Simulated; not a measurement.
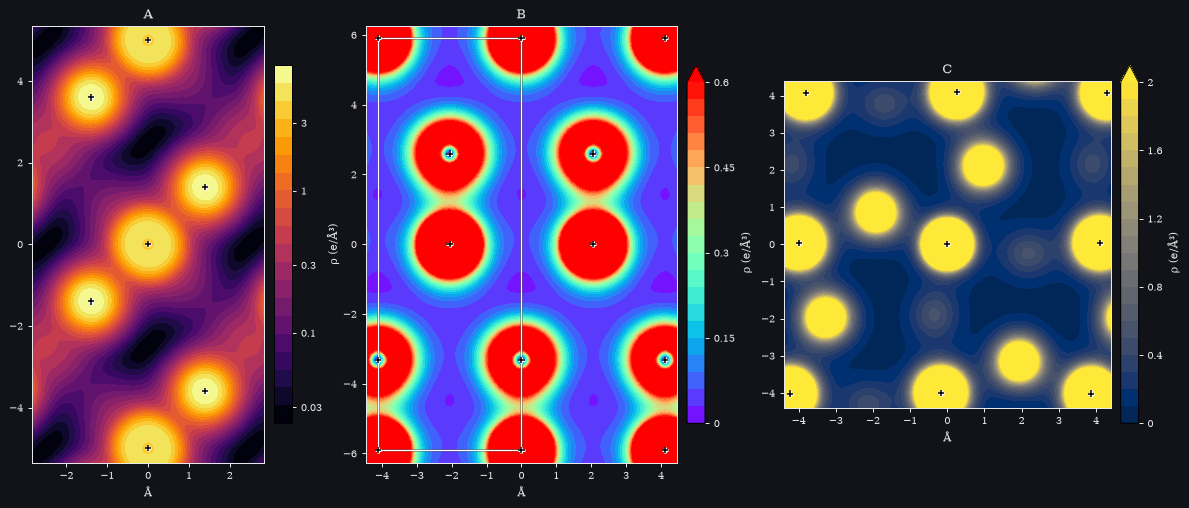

The valence charge density (pseudo) of 3 systems, each on a plane through atoms (crosses mark nuclei in the plane).

These are results of an electronic-structure code, DFT PBE, scalar-relativistic, plane waves, PAW, not measurements.

System 1: MnIn15O24 (cell charge −1, with a compensating background) (cell with a defect), the (100) plane of the calculation cell. Spin-polarised.

System 2: SnS, the (001) plane of the conventional cell. Space group Cmcm.

```xyz
8
Lattice="4.1182 0.0000 0.0000 0.0000 11.8196 0.0000 0.0000 0.0000 4.1191" Properties=species:S:1:pos:R:3 pbc="T T T"
Sn    0.0000    1.5166    1.0298
Sn    2.0591    7.4264    1.0298
Sn    0.0000   10.3031    3.0893
Sn    2.0591    4.3932    3.0893
S     0.0000    4.1167    1.0298
S     2.0591   10.0265    1.0298
S     0.0000    7.7030    3.0893
S     2.0591    1.7932    3.0893
```

System 3: WO2, the (001) plane of the conventional cell. Space group P4₂/mnm.

```
CELL_PARAMETERS angstrom
4.99667 0.00000 0.00000
0.00000 4.99667 0.00000
0.00000 0.00000 2.70000
ATOMIC_POSITIONS crystal
W 0.00000 0.00000 0.00000
W 0.50000 0.50000 0.50000
O 0.28045 0.28045 0.00000
O 0.21955 0.78045 0.50000
O 0.71955 0.71955 0.00000
O 0.78045 0.21955 0.50000
```

**Match each panel to its system.**

Panel A is system 3, WO2: the plane holds W and O. W–O (1.98 Å): ρ is about 0.88 e/Å³ halfway. Panel B is system 2, SnS: the plane holds Sn and S. Sn–S (2.60 Å): the density is about 0.42 e/Å³ at the midpoint. Panel C is system 1, MnIn15O24: the plane holds Mn and In.

Wall time of the runs: PBE cell relaxation (2 runs, 4 to 6 atoms), 38 to 89 s each on 1 to 4 threads; PBE relaxation (40 atoms), 5.9 min on 4 threads. They ran on various Arm Neoverse and Intel Xeon processors. Launch command of the longest: `dft run input.yaml --threads 4 --pin off --max-ram 10240MiB --backend cpu --events-out ev --progress --plain --runs-dir out`. The times give a sense of scale, and aren't a controlled comparison. The hosts were shared, and the program was a development build.
